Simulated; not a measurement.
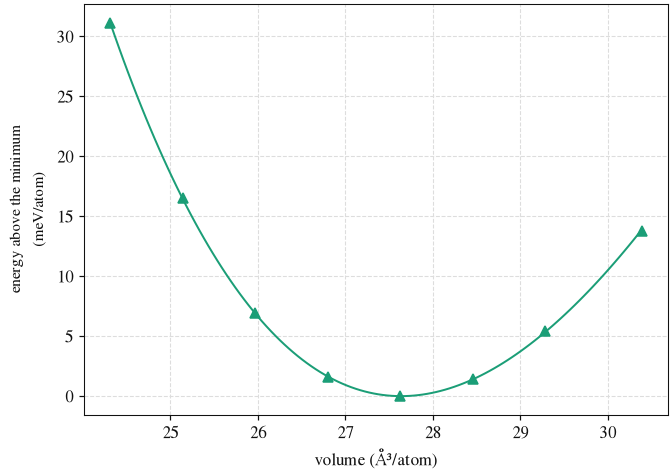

How it was computed, with an electronic-structure code: third-order Birch-Murnaghan fit to density functional energies at scaled volumes of the given relaxed cell, shape and atoms relaxed at each volume (as far as symmetry leaves them free); energies count from the fitted minimum; plane waves with PAW datasets, Γ-centred k mesh. Level: PBE, no spin polarisation.

wave cutoff 420 eV; k mesh 6×6×6; occupations Gaussian; smearing width 0.02 eV.

Cell as given: a = 7.513 Å, b = 7.513 Å, c = 7.513 Å, α = 56.59°, β = 56.59°, γ = 56.59°; 10 atoms.

Caption: Energy above the minimum against volume for Na₃YCl₆, space group R-3 (No. 148).

A third-order Birch–Murnaghan fit gives V0 = 27.64 Å³/atom, B0 = 19.5 GPa and B′ = 4.8. The energy above the minimum is 31.1 meV/atom at volume 24.311 Å³/atom and 13.8 meV/atom at 30.389 Å³/atom; the lowest computed point is at volume 27.626 Å³/atom (0.0 meV/atom), in a single well.

Wall times with 10 atoms in the input, where recorded: PBE fixed-volume relaxation (7 runs), 49 to 87 s each; PBE cell relaxation, 82 s. They ran on 2 threads of Arm Neoverse V2. Each time covers all that its run computed. The hosts were shared with other jobs. The program was a development build.
